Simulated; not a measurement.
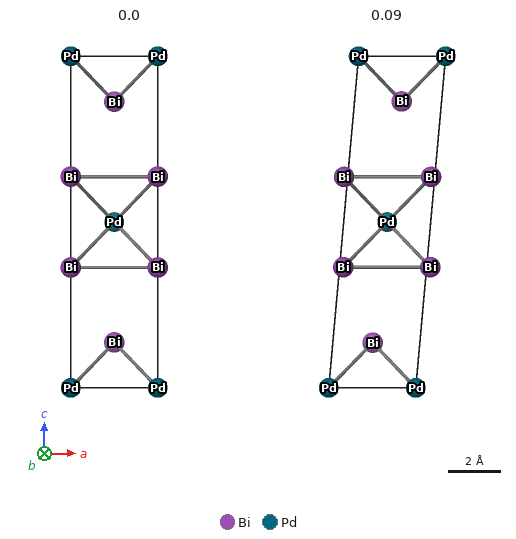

A crystal of Bi2Pd (set up in I4/mmm), under shear of c along a (cell held, atoms relaxed), with energies (extrapolated to zero smearing) counted from the relaxed crystal, which is the row at zero. The picture shows the first and the last member. Style: ball-and-stick. Shown: the cell of the calculation, along the b axis.

Computed with an electronic-structure code: DFT PBEsol, scalar-relativistic, plane waves, PAW. Set-up: plane-wave cutoff 420 eV; k-point mesh 10 × 10 × 4; occupations gaussian; smearing width 0.1 eV; no spin polarisation; atoms relaxed in a fixed cell; force threshold 0.008 eV/Å.

| strain | energy (meV/atom) | a (Å) | c (Å) |
| --- | --- | --- | --- |
| 0.0 | 0.00 | 3.360 | 12.800 |
| 0.015 | 0.33 | 3.360 | 12.801 |
| 0.03 | 1.31 | 3.360 | 12.806 |
| 0.045 | ? | ? | ? |
| 0.06 | 4.59 | 3.360 | 12.823 |
| 0.09 | 9.12 | 3.360 | 12.852 |

One row is withheld. What does the calculation give there?

Answer. A parabola through three neighbouring rows (0.015, 0.03, 0.06) gives, with Lagrange weights, (−0.3333)(0.33) + (1.0000)(1.31) + (0.3333)(4.59) = 2.73 meV/atom. The calculation gives 2.82 meV/atom (a = 3.360 Å, c = 12.813 Å). The estimate is 0.09 meV/atom too low. From the first member to the last: Bi–Pd 2.953 → 2.938 Å.

The whole series:

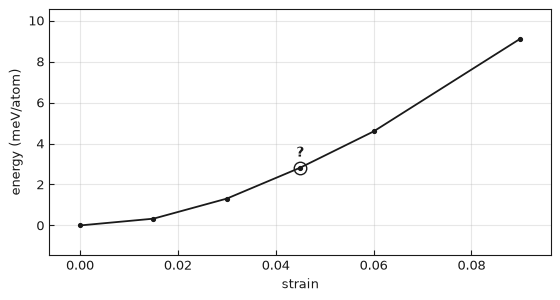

Whether another phase lies lower wasn't checked.

Wall time of the runs with 6 atoms in the input, where recorded: PBEsol single point, 23 s on one thread of Arm Neoverse V1; PBEsol relaxation (5 runs), 2.9 to 4.2 min each on one thread of Arm Neoverse V2. The times give a sense of scale, and aren't a controlled comparison. The hosts were shared, so the times are rough. The program was a development build.
